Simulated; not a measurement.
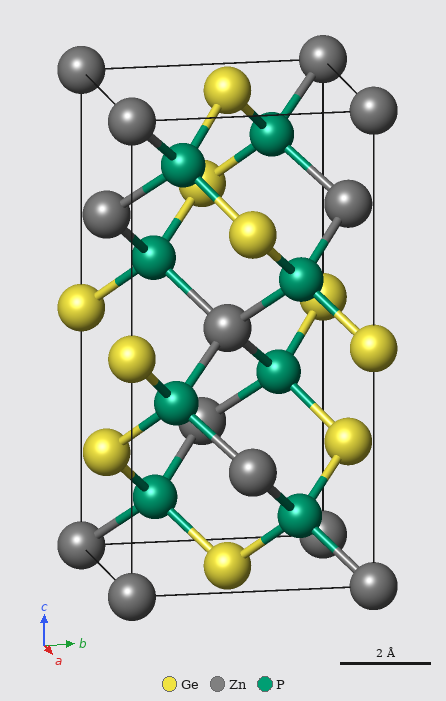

The crystal in a ball-and-stick representation, seen slightly off an axis. The conventional unit cell is outlined; an atom on or near a face, edge or corner is repeated at each equivalent position. Cell: a = 5.52 Å, b = 5.52 Å, c = 10.88 Å, α = 90.00°, β = 90.00°, γ = 90.00°.

Note that this is a structure as deposited in the Crystallography Open Database, scaled to 103.5 % of the listed volume, and that it hasn't been relaxed. It was run through an electronic-structure code as a DFT input.

Question: What structure is drawn here?

Answer: Its composition is ZnGeP2. It belongs to space group I-42d (No. 122) and has a body-centred tetragonal lattice. This arrangement goes by the name chalcopyrite. One cell contains 4 Zn, 4 Ge, 8 P, 16 atoms in all. Ge is linked to four P in a tetrahedral arrangement at about 2.3 Å. The Zn atoms are each bonded to four P in a tetrahedral arrangement at about 2.4 Å. About every P there are two Ge and two Zn in a tetrahedral arrangement (about 2.3 Å to Ge, 2.4 Å to Zn). The bonds build a three-dimensional framework.

Theory: DFT, PAW plane waves, r2SCAN. Numerical settings: 500 eV cutoff, k-points about 0.26 Å⁻¹ apart, Fermi-Dirac smearing of 0.024 eV, no spin polarisation.

Question: Is it conducting or gapped at this level?

Answer: A semiconductor at this level, with a gap of 1.60 eV on the k-mesh.

Question: What charge does Bader's analysis assign to each element?

Answer: Zn +0.68 e; Ge +0.78 e; P -0.73 e.

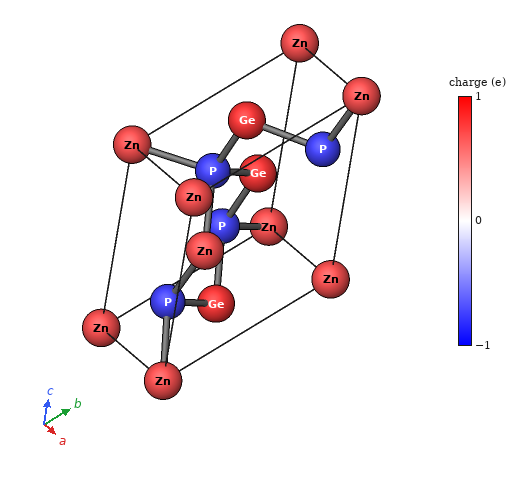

The atoms coloured by those charges. The run's cell of 8 atoms is drawn, so axes and origin can differ from the first picture.

Question: Is this an equilibrium geometry for the method given?

Answer: No. The largest force is 0.52 eV/Å, on P. The pressure is -2.8 GPa, so the cell would contract.

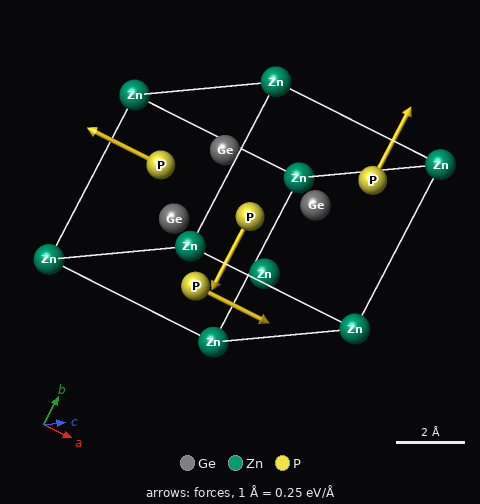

The forces as arrows. The run's cell of 8 atoms is drawn, so axes and origin can differ from the first picture.

The run behind this (8 atoms in its input) took 5.3 min of wall time on one thread (processor not recorded). The program was a development build.
